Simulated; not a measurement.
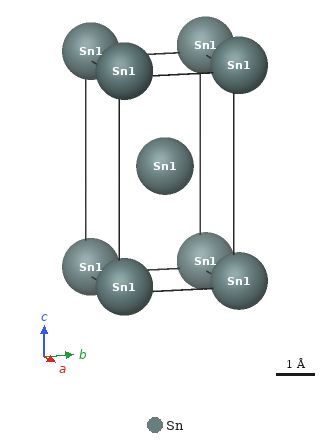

**Figure 1.** The structure as given in the input (spheres-only view of the cell 2 times as large as that of the calculation, set on its symmetry axes, seen slightly off an axis; atoms are numbered from 1 in the order of the input). An atom can appear more than once, as a periodic image.

# Sn: a failed or faulty run and its cure

System: Sn (I4/mmm, 1 atom in the cell).
Method of run A: DFT PBEsol, scalar-relativistic, plane waves, PAW, no spin polarisation.

The structure derives from an entry of the Crystallography Open Database. The run did not end well. Text and figures count atoms from 1; the logs count them from 0 in places.

## The input, run A
```yaml
crystal:
  lattice:
    - [-1.59075, 1.59075, 2.91565]
    - [1.59075, -1.59075, 2.91565]
    - [1.59075, 1.59075, -2.91565]
  atoms:
    - { symbol: Sn, position: [0.0808420389, -0.0069819824, 0.0235827867] }
basis:
  ecutwfc: 420
kpoints:
  mp_grid: { grid: [8, 8, 8] }
hamiltonian:
  xc: pbesol
scf:
  occupations: { method: gaussian, width: 0.1 }
output:
  forces: true
  stress: true
  eigenvalues: true
relax:
  adjacent_minimum: "off"
  f_tol: 0.005
  max_steps: 3
  cell: { stress_tol: 0.05 }
```

Launched with:
```bash
dft run input.yaml --threads 1 --pin off --max-ram 2560MiB --backend cpu --events-out ev --progress --plain --runs-dir out
```

Hardware: 1 thread of Intel Xeon @ 2.50GHz (Skylake/Cascade Lake), 189 GiB of memory available, shared host.

## Output, shortened to warnings, some set-up lines, iterations and results (run A)
```
Error: variable-cell relaxation did not converge after 3 steps: max|allowed force component| = 0.00e0 eV/Å (threshold 5.0e-3), largest principal stress residual = 2.99e0 GPa on the free part of the cell (threshold 5.0e-2). Raise `relax.max_steps` over both its present limit and 3, loosen the thresholds, or start from a cell closer to the target (`relax.cell.p_target` or …
Basis set: ecut = 420 eV, 581 PW (Γ), exchange–correlation on 50×50×50 points (8 copies of the dense FFT grid, shifted against one another)
Symmetry: 16 space group operations
k-points: 59 of 512
Initial density: superposition of atomic densities (neutral atoms: chi_scale 0, normalization atom), corrected by the library's trained network
[...]
SCF iter   1: F=—  HF=-5949.657766 eV  |F-HF|=—  |Δ(HF+E_count)|=         —  Δρ=2.46e-3  dr2=1.15e-3  ethr=1.77e-3  ⟨swp⟩=5.1  Hψ=3850  notcnv=0
SCF iter   2: F=—  HF=-5949.656618 eV  |F-HF|=—  |Δ(HF+E_count)|=   1.15e-3  Δρ=1.18e-3  dr2=3.14e-4  ethr=8.18e-6  ⟨swp⟩=2.6  Hψ=1459  notcnv=0
SCF iter   3: F=—  HF=-5949.656522 eV  |F-HF|=—  |Δ(HF+E_count)|=   9.56e-5  Δρ=2.15e-4  dr2=1.41e-5  ethr=2.24e-6  ⟨swp⟩=2.0  Hψ=1049  notcnv=0
SCF iter   4: F=—  HF=-5949.656524 eV  |F-HF|=—  |Δ(HF+E_count)|=   2.18e-6  Δρ=1.77e-4  dr2=9.14e-6  ethr=1.01e-7  ⟨swp⟩=2.0  Hψ=1051  notcnv=0
SCF iter   5: F=—  HF=-5949.656519 eV  |F-HF|=—  |Δ(HF+E_count)|=   5.64e-6  Δρ=4.28e-5  dr2=7.93e-7  ethr=6.53e-8  ⟨swp⟩=2.1  Hψ=983  notcnv=0
[... 14 lines ...]
SCF iter   5: F=—  HF=-5949.729714 eV  |F-HF|=—  |Δ(HF+E_count)|=  7.58e-10  Δρ=1.19e-6  dr2=1.92e-10  ethr=2.08e-11  ⟨swp⟩=2.0  Hψ=1061  notcnv=0
SCF iter   6: F=—  HF=-5949.729714 eV  |F-HF|=—  |Δ(HF+E_count)|=  6.91e-11  Δρ=2.73e-7  dr2=1.05e-11  ethr=1.37e-12  ⟨swp⟩=2.0  Hψ=1042  notcnv=0
SCF iter   7: F=-5949.729714 eV  HF=-5949.729714 eV  |F-HF|=9.09e-13  |Δ(HF+E_count)|=  3.64e-12  Δρ=7.16e-8  dr2=6.76e-13  ethr=1.00e-12  ⟨swp⟩=5.0  Hψ=2252  notcnv=0
SCF 3 converged in 7 iterations: F = -5949.729714 eV  dr2 = 6.76e-13
relax step   3: F+E_penalty+E_count = -5949.72971361 eV  Δ(F+E_penalty+E_count) = -2.412e-2 eV  max|allowed force component| = 0.000e0 eV/Å  Δτ_max = 0.0000 Å  P = +1.249 GPa …
Step failed. What follows is not a result of the run: it is the report of the last solve that finished, which converged after 7 SCF iterations.
Free energy (F): -5949.729714 eV
Harris-Foulkes:  -5949.729714 eV  (|F-HF|=9.09e-13)
Internal energy: -5949.726511 eV  (E = F + TS)
E sigma→0 (E₀):  -5949.728112 eV
Entropy (-TS):   -0.003202 eV (-3.202 meV/atom)
Fermi energy:    11.529819 eV
--- Per-component energies (eV) ---
  E_band       = -73.854094
  E_kinetic    = 187.087593
  E_local      = -798.677032  (includes V_loc(G=0)·N_el)
  E_nonlocal   = -30.850632
  E_hartree    = 509.251345
  E_xc         = -380.008654
  E_vxc        = -97.744585  (∫ρ·V_xc dr)
  E_paw        = -4063.543324  (= ΣΔE_a)
  E_vpaw       = -352.172146  (= ΣTr[D̂ρ^β])
  E_aug_tail   = -0.000000  (compensation charges beyond the density's cutoff)
  E_ewald      = -1373.270647
  E_core_change = 0.284840  (= ΣΔE_core)
  E_smearing   = -0.003202  (= −TS)
  E_closure    = 0.000000  (closes the sum)
  Σ components = -5949.729714   (vs F -5949.729714, Δ=0.00e0)
--- Forces (eV/Å), atoms counted from 1 ---
  atom   1  Sn    -0.00000000     0.00000000    -0.00000000
  max |Σ_I F_I| component: 1.89e-29 eV/Å
--- Stress (GPa, compression-positive) ---
        2.963443       0.000000       0.000000
        0.000000       2.963443      -0.000000
        0.000000       0.000000      -2.271734
  P = ⅓ Tr σ = 1.2184 GPa (12.184 kbar)
End of that report.
Error: variable-cell relaxation did not converge after 3 steps: max|allowed force component| = 0.00e0 eV/Å (threshold 5.0e-3), largest principal stress residual = 2.99e0 GPa on the free part of the cell (threshold 5.0e-2). Raise `relax.max_steps` over both its present limit and 3, loosen the …
```

What went wrong, and how is the input to be mended?

Answer. The run did not converge: “variable-cell relaxation did not converge after 3 steps: max|allowed force component| = 0.00e0 eV/Å (threshold 5.0e-3), largest principal stress residual = 2.99e0 GPa on the free part of the cell (threshold 5.0e-2). Raise `relax.max_steps` over both its present limit and 3, loosen the thresholds, or start from a cell closer to the target (`relax.cell.p_target` or `relax.cell.sigma_target`) …” Its last values aren't those of a finished run.

A run of the same system that converges differs from this input as follows (lines with − go, lines with + come):
```diff
-  max_steps: 3
+  max_steps: 100
```

## Output, shortened to warnings, some set-up lines, iterations and results (run B)
```
Basis set: ecut = 420 eV, 581 PW (Γ), exchange–correlation on 50×50×50 points (8 copies of the dense FFT grid, shifted against one another)
Symmetry: 16 space group operations
k-points: 59 of 512
Initial density: superposition of atomic densities (neutral atoms: chi_scale 0, normalization atom), corrected by the library's trained network
[...]
SCF iter   1: F=—  HF=-5949.657766 eV  |F-HF|=—  |Δ(HF+E_count)|=         —  Δρ=2.46e-3  dr2=1.15e-3  ethr=1.77e-3  ⟨swp⟩=5.1  Hψ=3850  notcnv=0
SCF iter   2: F=—  HF=-5949.656618 eV  |F-HF|=—  |Δ(HF+E_count)|=   1.15e-3  Δρ=1.18e-3  dr2=3.14e-4  ethr=8.18e-6  ⟨swp⟩=2.6  Hψ=1459  notcnv=0
SCF iter   3: F=—  HF=-5949.656522 eV  |F-HF|=—  |Δ(HF+E_count)|=   9.56e-5  Δρ=2.15e-4  dr2=1.41e-5  ethr=2.24e-6  ⟨swp⟩=2.0  Hψ=1049  notcnv=0
SCF iter   4: F=—  HF=-5949.656524 eV  |F-HF|=—  |Δ(HF+E_count)|=   2.18e-6  Δρ=1.77e-4  dr2=9.14e-6  ethr=1.01e-7  ⟨swp⟩=2.0  Hψ=1051  notcnv=0
SCF iter   5: F=—  HF=-5949.656519 eV  |F-HF|=—  |Δ(HF+E_count)|=   5.64e-6  Δρ=4.28e-5  dr2=7.93e-7  ethr=6.53e-8  ⟨swp⟩=2.1  Hψ=983  notcnv=0
[... 59 lines ...]
SCF iter   3: F=—  HF=-5949.765850 eV  |F-HF|=—  |Δ(HF+E_count)|=   2.17e-7  Δρ=1.62e-6  dr2=1.72e-10  ethr=5.68e-10  ⟨swp⟩=2.6  Hψ=1024  notcnv=0
SCF iter   4: F=—  HF=-5949.765850 eV  |F-HF|=—  |Δ(HF+E_count)|=  3.25e-10  Δρ=3.32e-7  dr2=2.43e-11  ethr=1.00e-12  ⟨swp⟩=6.1  Hψ=2693  notcnv=0
SCF iter   5: F=-5949.765850 eV  HF=-5949.765850 eV  |F-HF|=2.73e-12  |Δ(HF+E_count)|=  1.82e-11  Δρ=8.73e-8  dr2=7.85e-13  ethr=1.00e-12  ⟨swp⟩=5.3  Hψ=2303  notcnv=0
SCF 11 converged in 5 iterations: F = -5949.765850 eV  dr2 = 7.85e-13
relax step  11: F+E_penalty+E_count = -5949.76585004 eV  Δ(F+E_penalty+E_count) = +9.557e-5 eV  max|allowed force component| = 0.000e0 eV/Å  Δτ_max = 0.0000 Å  P = -0.008 GPa …
basis re-selected at this cell: Δ(F+E_penalty+E_count) = +9.557e-5 eV, ΔP = -0.004 GPa vs the last step (what re-selecting the basis moved, of the pressure what is left beyond the Pulay correction that the steps carried, after the strain that the cell walked since its last selection, with what the …
SCF converged after 5 iterations
Free energy (F): -5949.765850 eV
Harris-Foulkes:  -5949.765850 eV  (|F-HF|=2.73e-12)
Internal energy: -5949.762032 eV  (E = F + TS)
E sigma→0 (E₀):  -5949.763941 eV
Entropy (-TS):   -0.003818 eV (-3.818 meV/atom)
Fermi energy:    11.196447 eV
--- Per-component energies (eV) ---
  E_band       = -77.438086
  E_kinetic    = 186.657490
  E_local      = -809.113480  (includes V_loc(G=0)·N_el)
  E_nonlocal   = -30.930791
  E_hartree    = 512.594717
  E_xc         = -379.943601
  E_vxc        = -97.622665  (∫ρ·V_xc dr)
  E_paw        = -4063.203506  (= ΣΔE_a)
  E_vpaw       = -351.618075  (= ΣTr[D̂ρ^β])
  E_aug_tail   = -0.000000  (compensation charges beyond the density's cutoff)
  E_ewald      = -1366.107701
  E_core_change = 0.284840  (= ΣΔE_core)
  E_smearing   = -0.003818  (= −TS)
  E_closure    = 0.000000  (closes the sum)
  Σ components = -5949.765850   (vs F -5949.765850, Δ=0.00e0)
--- Forces (eV/Å), atoms counted from 1 ---
  atom   1  Sn    -0.00000000    -0.00000000     0.00000000
  max |Σ_I F_I| component: 3.57e-28 eV/Å
--- Stress (GPa, compression-positive) ---
       -0.008823      -0.000000      -0.000000
       -0.000000      -0.008823       0.000000
       -0.000000       0.000000      -0.005380
  P = ⅓ Tr σ = -0.0077 GPa (-0.077 kbar)
--- Relaxed structure (10 steps of the walk, 10 accepted, 1 SCFs on fresh bases) ---
  F+E_penalty+E_count = -5949.76585004 eV   max|allowed force component| = 0.000e0 eV/Å   (the final SCF, on the basis selected at the relaxed cell)
  cell:  # Å, volume = 26.5572 Å³
    - [-1.6599391911508847, 1.6599391911508847, 2.409558176310879]
    - [1.6599391911508847, -1.6599391911508847, 2.409558176310879]
    - [1.6599391911508847, 1.6599391911508847, -2.409558176310879]
  atoms:
[...]
```

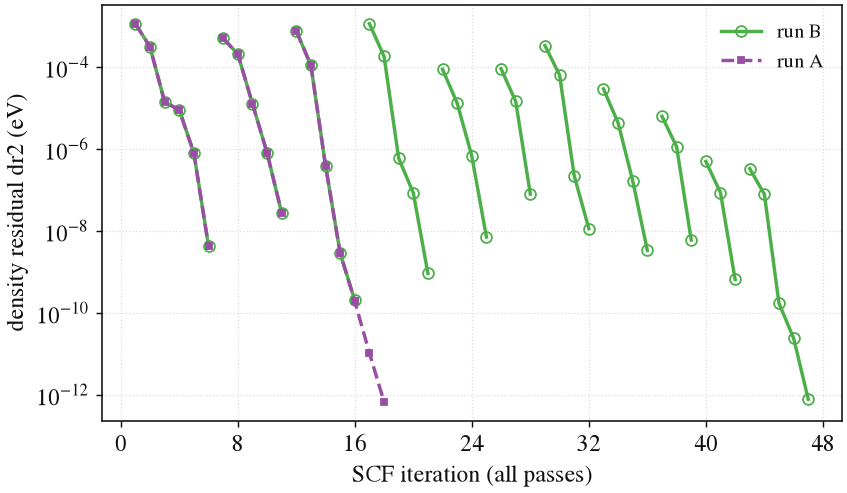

**Figure 2.** Convergence of the two runs: density residual dr2 against the SCF iteration. A break in a curve parts two SCF passes. Run B takes 47 iterations in all, and run A stops after 18.

## The two runs side by side

| quantity | run A | run B |
| --- | --- | --- |
| outcome | not converged | converged |
| free energy per atom (eV) | – | −5949.7659 |
| gap on the mesh (eV) | – | 0.00 |
| pressure (GPa) | – | −0.01 |
| volume per atom (Å³) | – | 26.56 |
| largest force (eV/Å) | – | 0.000 |
| SCF iterations | – | 47 |
| irreducible k-points | – | 59 |
| wall time (shared host) | 11 s | 34 s |
